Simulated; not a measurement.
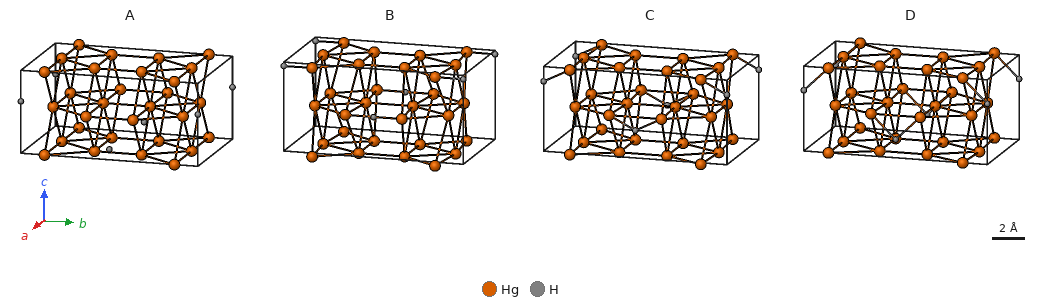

4 geometries from one relaxation of a crystal of Hg₈H (set up in Amm2) (coarse preliminary run), in shuffled order. A ball-and-stick model of the conventional cell (2 times the calculation's cell), seen slightly off an axis. Lengths and directions refer to the drawn axes.

Case: 1 H put on empty site 1 of 2 host cells, relaxed.

The calculation used DFT PBE, scalar-relativistic, plane waves, PAW. (plane-wave cutoff 420 eV; k-point mesh 4 × 4 × 4; occupations gaussian; smearing width 0.1 eV; no spin polarisation; cell and atoms relaxed; force threshold 0.0325 eV/Å; at most 70 steps)

**Put them in the order of the run, from the start to the converged end.**

A, D, C, B. They are steps 0, 5, 8, 13, at +89.6 meV per atom, +73.3 meV per atom, +33.5 meV per atom relative to the last. The energy falls by 89.6 meV per atom in 12 accepted moves (13 points after the start). The largest force component goes from 0.079 to 0.026 eV/Å. Pressure: −0.21 GPa at the start and 0.07 GPa at the end. The SCF was repeated once at an unchanged geometry on a basis and grid sized afresh for the cell, which shifted the energy by less than 0.05 meV per atom at most. The largest move relative to the cell is that of the H atom, 1.92 Å along +c. Largest moves by element: H 1.92 Å, Hg 0.38 Å. Cell: a 7.459 → 6.847 Å (−8.2 %), b 11.707 → 11.876 Å (+1.4 %), c 5.403 → 5.791 Å (+7.2 %). Volume −0.2 %. Some distances before and after: H–Hg 2.556 → 1.873 Å, Hg–Hg 3.115 → 3.746 Å, Hg–Hg 3.730 → 3.328 Å, Hg–Hg 3.730 → 3.438 Å. New near contacts form: H–Hg (2.56 → 1.87 Å). The space group, which depends on the tolerance, stays Amm2 (No. 38). The run took 4.6 min on 2 threads of Intel(R) Xeon(R) Platinum 8375C CPU @ 2.90GHz (Ice Lake), on a shared host, peak memory 0.85 GiB.

Limits of the set-up: without a dispersion correction the spacing of layers or molecules that only dispersion holds together is unreliable.
